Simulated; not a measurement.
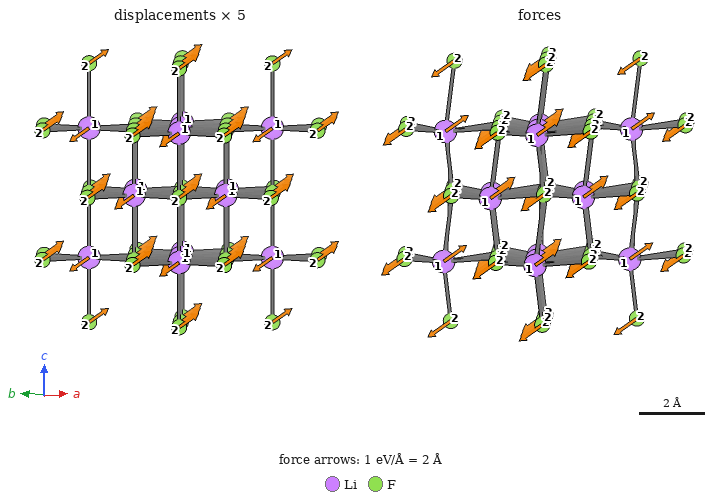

Left: a symmetric starting cell of LiF, with orange arrows for the displacements applied to it (without the part that the change of the cell carries along). Right: the displaced structure with the computed forces. Besides, the cell is strained by +2.5 % along [1 −1 1] and −0.5 % across it (volume +1.5 %). The picture is a ball-and-stick view of the conventional cell (4 times the calculation's cell), seen from a free direction. Lengths and directions refer to the drawn axes.

Method: DFT PBE, scalar-relativistic, plane waves, PAW. (plane-wave cutoff 420 eV; k-point mesh 10 × 10 × 10; occupations gaussian; smearing width 0.02 eV; no spin polarisation)

Q: How do the forces relate to the distortion?

A: Atoms are displaced by 0.15 Å relative to the cell: F2 0.15 Å along [1 −1 1], Li1 0.15 Å along [−1 1 −1]. No relaxation follows. The starting cell wasn't computed here and needn't be at equilibrium, so the pressure needn't be due to the change alone. Among the bonded contacts that change: F–Li 2.014 → 1.860 to 2.220 Å. The space group (tolerance 0.01 Å) goes from Fm-3m (No. 225) to R3m (No. 160). The pressure is 4.7 GPa (not all of it need come from the change, since the unchanged cell can be under pressure at this level too). The principal stresses (compression positive) are 1.4 GPa along [1 −1 1] and 6.3 GPa across it. The largest forces, 0.45 eV/Å, act on Li1 and F2; on Li1 it points along [1 −1 1]. The forces point straight back along the displacements (cosine −1.00).

The PBE single point behind this (2 atoms in its input) took 3.3 s (wall time) on one thread (processor not recorded). Launch command: `dft run input.yaml --threads 1 --pin off --max-ram 1331MiB --backend cpu --events-out ev --progress --plain --runs-dir out`. The program was a development build.
